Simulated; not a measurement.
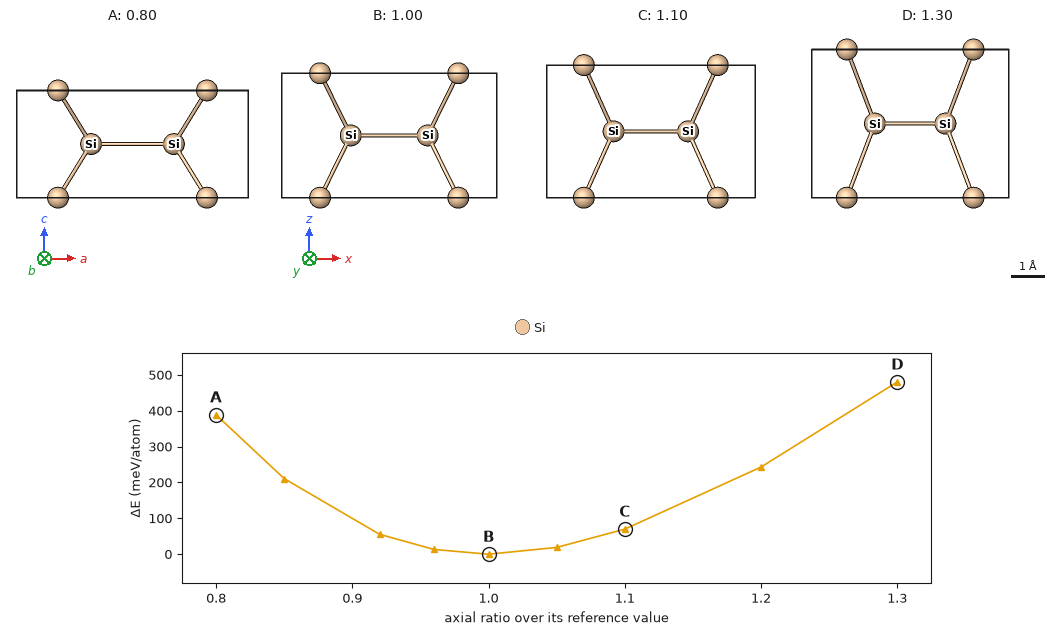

Energy scan for a crystal of Si (I4/mmm), in which the ratio of the cell's length along z to its lengths across, counted as 1 for the reference, is changed at fixed volume (a c/a path), with the atoms kept at their fractional coordinates. x, y and z are the Cartesian axes of the input. The lettered frames are marked on the plot. Style: ball-and-stick. Shown: the conventional cell (2 times the calculation's cell), along the b axis. Lengths and directions refer to the drawn axes.

Level of theory: DFT PBE, scalar-relativistic, plane waves, PAW. Settings: plane-wave cutoff 420 eV; k-point mesh 12 × 12 × 12; occupations gaussian; smearing width 0.03 eV; no spin polarisation. Energies (free energies at the smearing named) are counted from the cell as listed in its source, which wasn't relaxed.

Question: Read off the main features of the energy profile.

Answer: Of the computed points the lowest is at the relative ratio 1.00, 0 meV/atom. The end points stand at 389 meV/atom (0.80) and 480 meV/atom (1.30). The unrelaxed reference is under a pressure of 1.4 GPa. The distortion keeps the space group I4/mmm. At the relative ratio 1.30 the cell of the drawing goes a 6.651 → 6.094 Å, b 6.651 → 6.094 Å, c 3.845 → 4.580 Å. The band gap on the mesh, 0.26 eV in the reference, closes at 0.80, 0.85, 0.92, 1.05, 1.10, 1.20, 1.30.

Cost: 9 of the runs behind this (PBE single point; inputs of 4 atoms) took 17 to 20 s of wall time each (median 18 s), on one thread (processor not recorded). The program was a development build.
